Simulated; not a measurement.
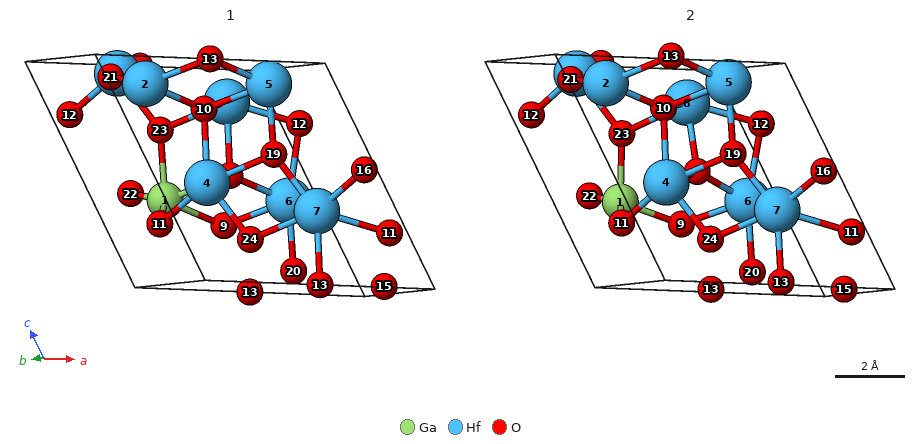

Two geometries of a defect cell of composition Hf$_{7}$GaO$_{16}$, drawn at one scale. One is the start of a relaxation, the other its converged end. A ball-and-stick model of the cell of the calculation (origin shifted), seen from a free direction.

Method: DFT PBE, scalar-relativistic, plane waves, PAW. Settings: plane-wave cutoff 420 eV; k-point mesh 2 × 2 × 2; occupations gaussian; smearing width 0.02 eV; mesh shifted by (0.5, 0.5, 0.5); collinear spin; atoms relaxed in a fixed cell; force threshold 0.03 eV/Å; at most 40 steps.

Q: Which of the two is the end point?

A: Structure 2 is the relaxed one. After 9 accepted moves (14 points after the start) the energy has fallen by 0.310 eV per cell of the calculation. Largest force component: 0.85 eV/Å at the start, 0.016 eV/Å at the end. The line search rejected the trial steps at points 4, 8, 11, 13 of the run, counted from 0. 1 step only repeated the SCF at the same geometry. An O atom moves most: 0.29 Å along [2 −1 1]. Largest moves by element: O 0.29 Å, Ga 0.19 Å, Hf 0.06 Å. The lattice vectors keep their values. Near-neighbour distances that change, for instance: Ga–O 2.267 → 2.740 Å, Hf–O 2.271 → 2.484 Å, Ga–O 2.071 → 1.936 Å, Hf–O 2.071 → 2.185 Å. Among the angles between lasting bonds that change: Ga–O–Hf 108.4° → 119.8°, O–Ga–O 115.4° → 105.8°, O–Ga–O 154.3° → 163.0°. The run took 6.6 min on 8 threads of Arm Neoverse V1, with other jobs on the host, peak memory 2.1 GiB.

Limits of the set-up: the k-point mesh is coarse for a cell with partly filled bands; the periodic images lie only 6.8 Å apart, so the values are limited by the cell's size.
